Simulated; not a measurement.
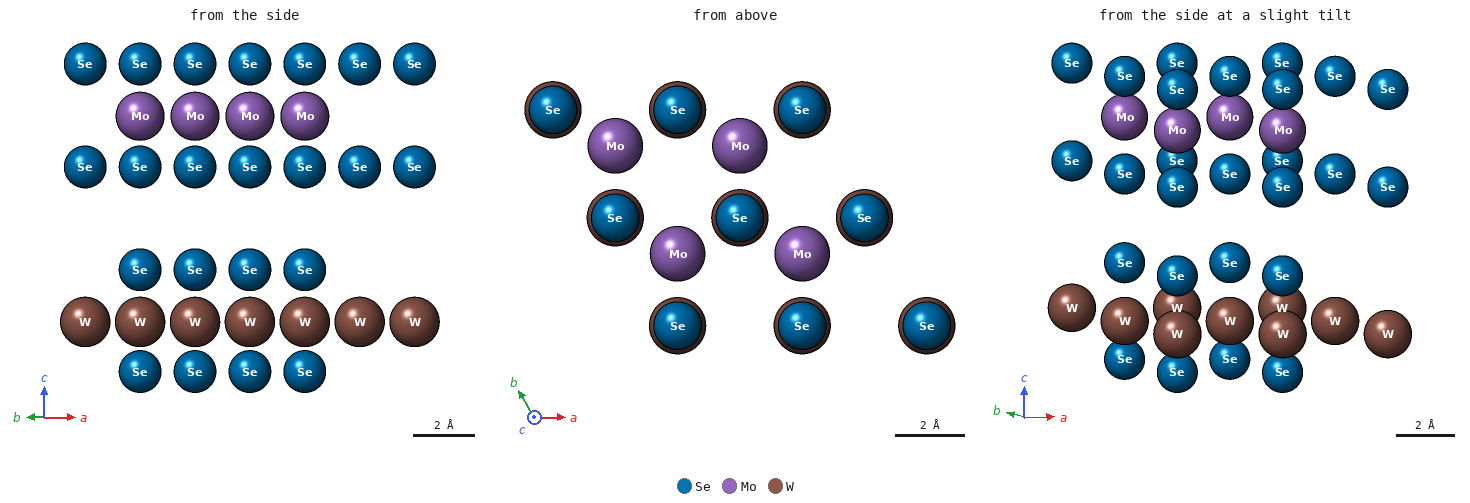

A spheres-only picture of a periodic slab, seen from the side, from above and from the side at a slight tilt. The surface normal points up in side views; the vacuum is left out. 2×2 cells are drawn in the plane, with atoms at the edges repeated.

The cell holds 1 Mo, 1 W, 4 Se.

### How is each face terminated?

The top face ends in Se, the bottom face in Se.

### What is its extent along the surface normal?

About 10 Å from the lowest to the highest atom.

### Name the atomic layers in order from the top face down.

Six planes: Se / Mo / Se / Se / W / Se.

The cell started as a structure listed in the Materials Project, with elements exchanged, so it need not be a known form of the compound. The cell was then strained or its atoms displaced on purpose. The program was used for an electronic-structure calculation on it.

At this level of theory the run's own cell isn't at rest (stretched, at -9 GPa and force components up to 1.8 eV/Å), so its distances can differ from those at equilibrium, the more so the softer the solid.

The PBE single point behind this (6 atoms in its input) took 45 s (wall time) on one thread (processor not recorded). The program was a development build.
